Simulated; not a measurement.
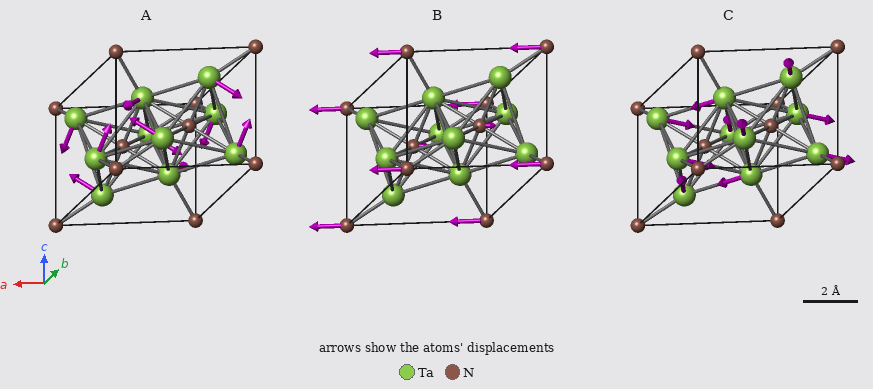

Modes of crystalline Ta₂N, space group P-31m (No. 162), at the zone centre (one member of each degenerate set). The purple arrows give the relative displacements of the atoms. Style: ball-and-stick. Shown: the cell of the calculation, from a free direction.

Theory: DFT PBEsol, scalar-relativistic, plane waves, PAW.

The frequencies depend somewhat on the k-mesh and the smearing.

Q: Give the symmetry species and the selection rules of each.

A: A is A₁g, Raman-active by symmetry (165 cm⁻¹). B is E_u, infrared-active by symmetry (632 cm⁻¹). C is A₁u, silent by symmetry (neither infrared- nor Raman-active) (198 cm⁻¹). The crystal has a centre of inversion, so no mode is both. In a metal the free carriers screen the infrared response.

A run of the PBEsol phonon calculation behind this needed 25 min of wall time on 4 threads of Intel Xeon 6975P-C (Granite Rapids), with a peak memory of 7.6 GiB. The host was shared, so the time is rough. The program was a development build.
